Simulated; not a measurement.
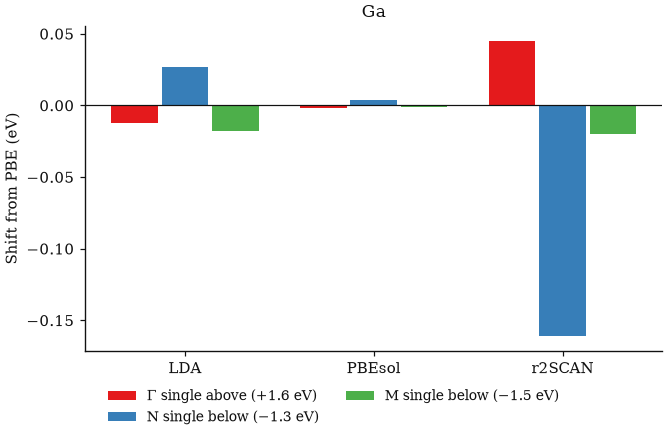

Levels near the Fermi level of Ga, space group C2/c, 2 atoms in the primitive cell (a = 4.26 Å, b = 4.26 Å, c = 3.33 Å, α = 90.66°, β = 90.66°, γ = 142.09°), a metal, by four methods on one cell, as shifts from PBE. Each level is counted from the Fermi level of its run and named by k point, degeneracy (spin aside) and side; the legend gives its PBE energy. In reduced coordinates of the cell that was run, N is (−0.5, 0, 0) and M is (−0.5, 0, 0.5).

### Which method departs most from PBE, and how?

r2SCAN: it moves Γ single above by +0.05 eV, N single below by −0.16 eV and M single below by −0.02 eV. At these levels the other methods stay within 0.03 eV of PBE.

| method | Γ single above (eV) | N single below (eV) | M single below (eV) |
| --- | --- | --- | --- |
| LDA | 1.62 | −1.32 | −1.52 |
| PBE | 1.63 | −1.34 | −1.50 |
| PBEsol | 1.63 | −1.34 | −1.50 |
| r2SCAN | 1.68 | −1.50 | −1.52 |

Settings. LDA: all-electron LAPW, 10×10×8 k mesh, Fermi-Dirac smearing of 0.05 eV. PBE: all-electron LAPW, 10×10×8 k mesh, Fermi-Dirac smearing of 0.05 eV. PBEsol: all-electron LAPW, 10×10×8 k mesh, Fermi-Dirac smearing of 0.05 eV. r2SCAN: all-electron LAPW, 10×10×8 k mesh, Fermi-Dirac smearing of 0.05 eV. No run carries moments or holds spin-orbit coupling.

This isn't the form of Ga at room conditions, which is orthorhombic. The Fermi levels are those of this mesh and smearing.

Wall time of the runs with 2 atoms in the input: r2SCAN single point, 50 s; PBEsol band structure, 54 s; PBE band structure, 54 s; LDA band structure, 57 s. They ran on one thread of Intel Xeon at 2.7 GHz. Launch command: `dft run input.yaml --threads 1 --pin off --max-ram 3072MiB --backend cpu --events-out ev --progress --plain --runs-dir out`. This isn't a like-for-like benchmark. The hosts were shared with other jobs. The program was a development build.
